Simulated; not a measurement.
The cell of TlClO$_{3}$ in space group R3m. Origin of the cell: the end point of a relaxation with DFT r2SCAN, scalar-relativistic, plane waves, PAW.

```
CELL_PARAMETERS angstrom
6.04836 0.00000 0.00000
-3.02418 5.23804 0.00000
0.00000 0.00000 8.09293
ATOMIC_POSITIONS crystal
Tl 0.33333 0.66667 0.65338
Cl 0.33333 0.66667 0.17702
O 0.59766 0.79883 0.24765
O 0.20117 0.40234 0.24765
O 0.20117 0.79883 0.24765
Tl 0.00000 0.00000 0.98671
Cl 0.00000 0.00000 0.51035
O 0.26433 0.13217 0.58098
O 0.86783 0.73567 0.58098
O 0.86783 0.13217 0.58098
Tl 0.66667 0.33333 0.32004
Cl 0.66667 0.33333 0.84368
O 0.93100 0.46550 0.91431
O 0.53450 0.06900 0.91431
O 0.53450 0.46550 0.91431
```

Bond valence s = exp((R0 − d)/b), R0 fitted to published crystal structures with b = 0.37 Å; R0 in Å: Tl+–O 2.122; Cl5+–O 1.662.

> Calculate the bond-valence sums (anions within 5 Å).

```
site              x, y, z  formal valence  bond-valence sum  difference
 Tl1  0.333, 0.667, 0.653              +1              0.78       -0.22
 Cl1  0.333, 0.667, 0.177              +5              4.76       -0.24
  O1  0.598, 0.799, 0.248              −2              1.85       -0.15
```

The global instability index (root mean square of the differences over all atoms) is 0.19 v.u.: moderate strain, common in real structures.

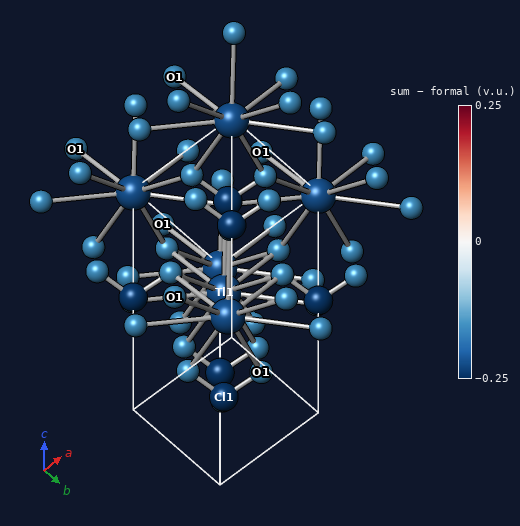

Atoms coloured by sum less the size of the formal valence, view from a free direction.

Run time: the r2SCAN cell relaxation behind this (5 atoms in its input) took 70 s of wall time on one thread of Arm Neoverse N1, with a peak memory of 0.59 GiB. Command: `dft run input.yaml --threads 1 --pin off --max-ram 2560MiB --backend cpu --events-out ev --progress --plain --runs-dir out`. The host was shared, so the time is rough. The program was a development build.
